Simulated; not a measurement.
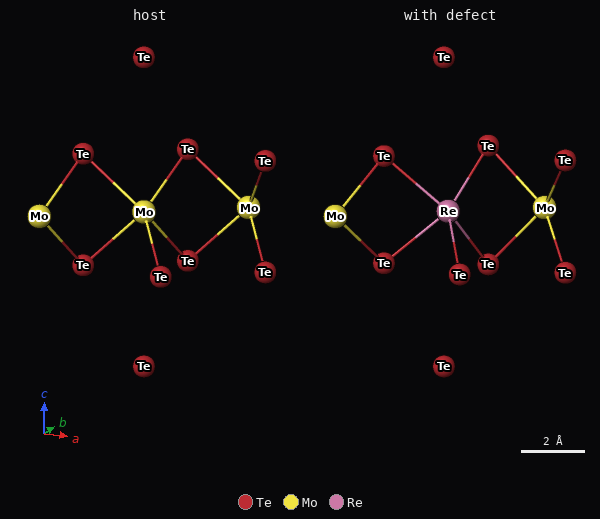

Left: perfect Te$_{2}$Mo. Right: the same region with one point defect, after relaxing the atoms in a supercell of 24 sites. A ball-and-stick model of the atoms within 5.4 Å of one point, in a slice 3.4 Å thick across the line of sight, seen slightly off an axis.

These are results of DFT PBE+D3(BJ), scalar-relativistic, plane waves, PAW, not measurements. Settings: plane-wave cutoff 420 eV; k-point mesh 3 × 3 × 2; occupations gaussian; smearing width 0.01 eV; mesh shifted by (0, 0, 0.5); collinear spin. The cell is small and the k-mesh coarse, so the numbers are rough. The axes drawn are those of the host's conventional cell.

### What kind of defect was made?

A molybdenum atom is replaced by rhenium.

The charge state of the cell is 0.

### What does the relaxation do around it?

In the host the Mo atom has 6 Te at 2.72 Å; the Re atom ends with 6 Te at 2.68 to 2.73 Å, 2 Mo at 3.20 Å. Of the host's atoms, a molybdenum atom moves furthest from its site, by 0.13 Å. The Re atom itself moves 0.20 Å from where it was put.

Wall time of the runs with 24 atoms in the input, where recorded: PBE+D3(BJ) single point, 3.8 s; PBE+D3(BJ) relaxation, 16 min. They ran on 4 threads of Intel Xeon 6975P-C (Granite Rapids). This isn't a like-for-like benchmark. The machines were shared with other jobs. The program was a development build.
